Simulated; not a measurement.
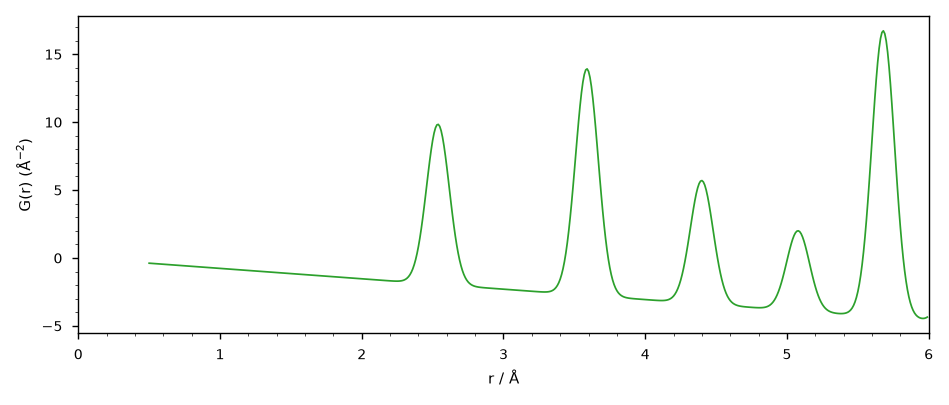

The curve is a calculated X-ray PDF: distances of the static structure, each pair weighted by the product of the atomic numbers (X-ray weights at Q = 0), broadened by Gaussians with σ = 0.08 Å. No termination ripples are included.

Candidate structures:

A. 
```cif
data_structure
_symmetry_space_group_name_H-M 'P6_3/mmc'
_symmetry_Int_Tables_number 194
_cell_length_a 2.6837
_cell_length_b 2.6837
_cell_length_c 8.9042
_cell_angle_alpha 90.000
_cell_angle_beta 90.000
_cell_angle_gamma 120.000
_cell_volume 55.54
loop_
_atom_site_label
_atom_site_type_symbol
_atom_site_symmetry_multiplicity
_atom_site_Wyckoff_symbol
_atom_site_fract_x
_atom_site_fract_y
_atom_site_fract_z
_atom_site_occupancy
Si1 Si 2 a 0.00000 0.00000 0.00000 1
Si2 Si 2 c 0.33333 0.66667 0.25000 1
```

B. 
```yaml
crystal:
  lattice:
    - [5.53262, 0.00000, 0.00000]
    - [0.00000, 5.53262, 0.00000]
    - [0.00000, 0.00000, 5.53262]
  atoms:
    - { symbol: Si, position: [0.50000, 0.00000, 0.50000] }
    - { symbol: Si, position: [0.25000, 0.25000, 0.25000] }
    - { symbol: Si, position: [0.50000, 0.50000, 0.00000] }
    - { symbol: Si, position: [0.25000, 0.75000, 0.75000] }
    - { symbol: Si, position: [0.00000, 0.00000, 0.00000] }
    - { symbol: Si, position: [0.75000, 0.25000, 0.75000] }
    - { symbol: Si, position: [0.00000, 0.50000, 0.50000] }
    - { symbol: Si, position: [0.75000, 0.75000, 0.25000] }
```

C. 
Space group P6/mmm (No. 191). a = 4.431 Å, b = 4.431 Å, c = 2.546 Å, α = 90.00°, β = 90.00°, γ = 120.00°
```tsv
atom	site	symmetry	x	y	z
Si	1a	6/mmm	0.0000	0.0000	0.0000
Si	2d	-6m2	0.3333	0.6667	0.5000
```

D. 
```
Si
1.0
     2.54175    0.00000    0.00000
     0.00000    2.54175    0.00000
     0.00000    0.00000    2.54175
Si
1
Direct
  0.00000 0.00000 0.00000
```

Origins: A, the input geometry of an electronic-structure calculation (not necessarily at equilibrium); the starting structure was generated, so it need not be a known form of this composition; B, coordinates from a relaxation with DFT, BLYP, plane waves (420 eV) with PAW, scalar-relativistic; C, the end point of a relaxation with the program, DFT, PBEsol, plane waves (420 eV) with PAW, scalar-relativistic; the starting structure was generated, so it need not be a known form of this composition; D, coordinates from a relaxation with DFT, RPBE, plane waves (420 eV) with PAW, scalar-relativistic; the starting structure was generated, so it need not be a known form of this composition.

Which candidate gives this PDF?

Candidate D, Si, Pm-3m (first clear peaks at 2.54 Å (Si–Si) and 3.59 Å (Si–Si)). The others: A would give first clear peaks at 2.69 Å (Si–Si) and 3.82 Å (Si–Si); B would give first clear peaks at 2.40 Å (Si–Si) and 3.91 Å (Si–Si); C would give first clear peaks at 2.55 Å (Si–Si) and 2.86 Å (Si–Si).

Time and hardware: 4 timed runs behind this needed 0.68 to 10 s of wall time each, on 2 to 4 threads of Arm Neoverse V1 (where recorded). Of these: BLYP relaxation (2 atoms), 0.68 s on 4 threads; RPBE relaxation, 1.2 s on 2 threads; PBEsol relaxation (3 atoms), 10 s on 2 threads. The times give a sense of scale, and aren't a controlled comparison. Some hosts were shared, so the times are rough. The program was a development build.
